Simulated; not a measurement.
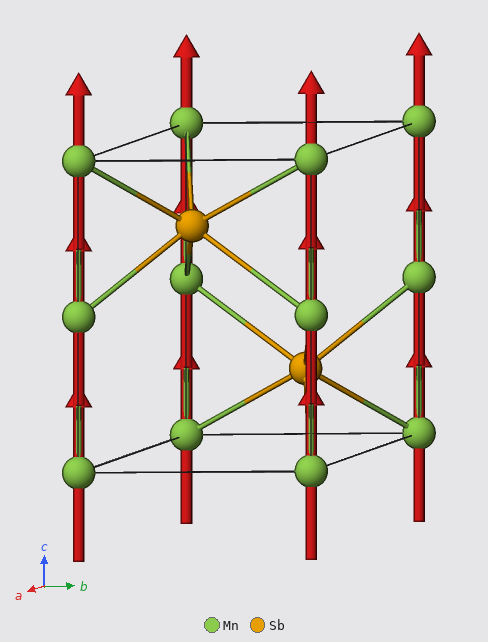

The structure above is drawn in ball-and-stick style and viewed slightly off an axis. The lines enclose the simulation cell; boundary atoms appear with their images. Arrows are the site magnetic moments above 0.25 μB; longer means larger, and red and blue are up and down (without spin-orbit coupling the axis itself is arbitrary).

This is the state reached for MnSb. The numbers come from DFT PBE, scalar-relativistic, plane waves, PAW, using wavefunction cutoff 420 eV, a 12×12×8 k-point mesh, Gaussian smearing of 0.1 eV, collinear spins.

**Classify the order and state the moments.**

Ferromagnetic (within this cell). Site moments: 2 Mn +2.2 μB. The net spin moment of the whole cell is 4.5 μB.

Origin of the cell: a structure as deposited in the Crystallography Open Database. It was relaxed with the program, DFT PBE, scalar-relativistic, plane waves, PAW under a constraint or pressure on the cell, so some stress remains.

At this level of theory the cell isn't at rest (compressed, at 20 GPa), so its distances can differ from those at equilibrium, the more so the softer the solid, and its magnetic state may change on relaxation.

Cost: the run behind this (4 atoms in its input) took 2.7 min of wall time on one thread of Arm Neoverse V1, with a peak memory of 0.63 GiB. The command was `dft run input.yaml --threads 1 --pin off --max-ram 2560MiB --backend cpu --events-out ev --progress --plain --runs-dir out`. The host was shared with other jobs. The program was a development build.
